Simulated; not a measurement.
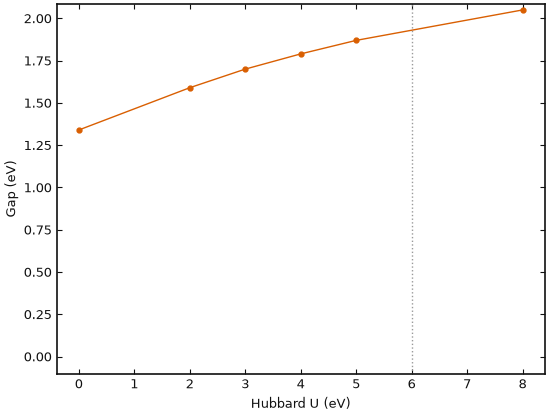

Band gap on the k mesh against U. One run is left out (dotted line).

System: zincblende AgI, space group F-43m (No. 216), 2 atoms in the primitive cell; cubic a = 6.473 Å. A Hubbard U on Ag d is varied. PBE, all-electron LAPW, no spin polarisation, no spin-orbit coupling, 7×7×7 k mesh in the self-consistent step, Fermi-Dirac smearing of 0.05 eV.

| U (eV) | gap (eV) |
| --- | --- |
| 0 | 1.34 |
| 2 | 1.59 |
| 3 | 1.70 |
| 4 | 1.79 |
| 5 | 1.87 |
| 8 | 2.05 |

Estimate the gap at U = 6 eV.

Answer. A parabola through the gapped points gives 1.94 eV; the run gives 1.93 eV.

The gap goes from 1.34 eV at U = 0 eV to 2.05 eV at U = 8 eV. For each eV of U it grows by 0.12 eV at first and by 0.06 eV at the end.

Spin-orbit coupling is left out, which matters for I. U is the effective U less J, on atomic orbitals that reach past the spheres. LDA, GGA and most meta-GGA functionals understate gaps. The size of a U depends on the program's projectors, so values don't carry over to other programs.

Cost: 7 timed runs behind this (inputs of 2 atoms) took 10 to 13 s of wall time each (median 12 s), on one thread of Arm Neoverse V2. Launch command: `dft run input.yaml --threads 1 --pin off --max-ram 3072MiB --backend cpu --events-out ev --progress --plain --runs-dir out`. The hosts were shared with other jobs. The program was a development build.
